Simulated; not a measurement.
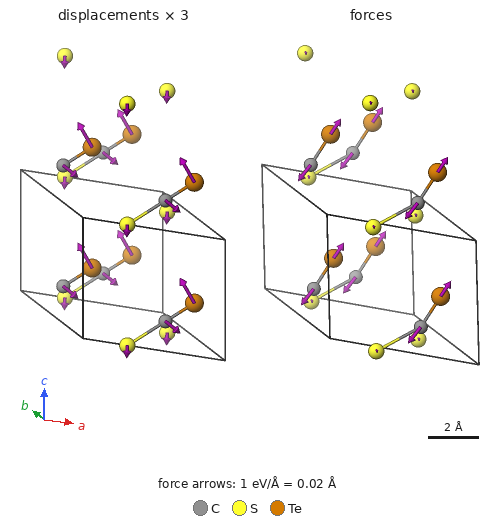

Left: a symmetric starting cell of TeCS (made from another compound by putting Te in place of O), with purple arrows for the displacements applied to it (without the part that the change of the cell carries along). Right: the displaced structure with the computed forces. Besides, the cell is strained by +6.2 % along [2 0 −1], +4.3 % along b, +0.9 % along [1 0 2] (volume +11.8 %). A ball-and-stick model of the conventional cell (2 times the calculation's cell), repeated 1 × 1 × 2 with one cell outlined, seen slightly off an axis. Lengths and directions refer to the drawn axes.

These are results of DFT PBE, scalar-relativistic, plane waves, PAW, not measurements. Set-up: plane-wave cutoff 420 eV; k-point mesh 6 × 6 × 6; occupations gaussian; smearing width 0.02 eV; no spin polarisation.

Where do the forces point?

Atoms are displaced by up to 0.42 Å (root mean square over those that move 0.31 Å) relative to the cell: C 0.28 Å along [1 0 −1], S 0.18 Å along −c, Te 0.42 Å along [−1 0 2]. No relaxation follows. The starting cell wasn't computed here and needn't be at equilibrium, so the pressure needn't be due to the change alone. The pressure is 16.8 GPa (not all of it need come from the change, since the unchanged cell can be under pressure at this level too). The principal stresses (compression positive) are 55.6 GPa along [1 0 2], −0.4 GPa along b, −4.9 GPa along [2 0 −1]. The largest force is 42 eV/Å, on the C atom, along [−1 0 −2]. The forces have little in common with the displacements (cosine 0.22). Some distances before and after: C–S 1.831 → 2.060 Å, C–Te 1.383 → 1.462 Å. The space group stays Cm (No. 8).

Timing: the PBE single point behind this (3 atoms in its input) took 15 s of wall time on one thread (processor not recorded). The program was a development build.
